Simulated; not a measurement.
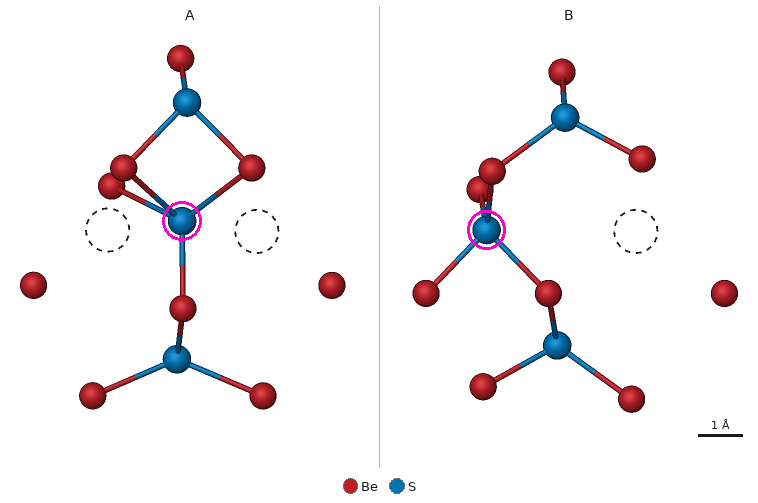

A vacancy jump of sulfur in BeS (F-43m phase), in a cell of charge +2 (on a uniform background) with 15 atoms, whose images lie 6.9 Å apart. One frame is the relaxed vacancy; in the other the neighbouring S atom (ringed) was set half-way along its jump of 3.45 Å and all atoms were relaxed in the symmetry of that start. Dashed circles mark empty sites. Style: ball-and-stick. Shown: the slice 3.8 Å thick through the jump, out to 4.5 Å from its middle, across the jump.

All numbers below come from an electronic-structure code, DFT PBE, scalar-relativistic, plane waves, PAW. Set-up: plane-wave cutoff 420 eV; k-point mesh 4 × 4 × 4; occupations gaussian; smearing width 0.05 eV; no spin polarisation; atoms relaxed in a fixed cell; force threshold 0.02 eV/Å.

Which frame is the half-way one, and how far apart are the two in energy?

Frame A is the half-way start after relaxation. It lies 2.10 eV above the relaxed vacancy. The atom stays half-way, bowed 0.24 Å off the straight line. The symmetry of the start was kept and can hold it there, so for a path with one hump at the middle this is the barrier or an upper bound to it. There it has 1 Be as nearest neighbours, the closest at 2.03 Å. The gap on the mesh is 1.09 eV with the relaxed vacancy and 2.33 eV half-way.

Limits of the set-up: the periodic images lie only 6.9 Å apart, so the values are limited by the cell's size; the cell is charged, on a uniform background, and energies carry no finite-size correction.

Time and hardware: of two of the runs behind this (PBE relaxation; inputs of 15 atoms), the shorter took 12 s of wall time and the longer 38 s, on 4 threads of Arm Neoverse V1. Launch command: `dft run input.yaml --threads 4 --pin off --max-ram 9216MiB --backend cpu --events-out ev --progress --plain --runs-dir out`. The hosts were shared, so the times are rough. The program was a development build.
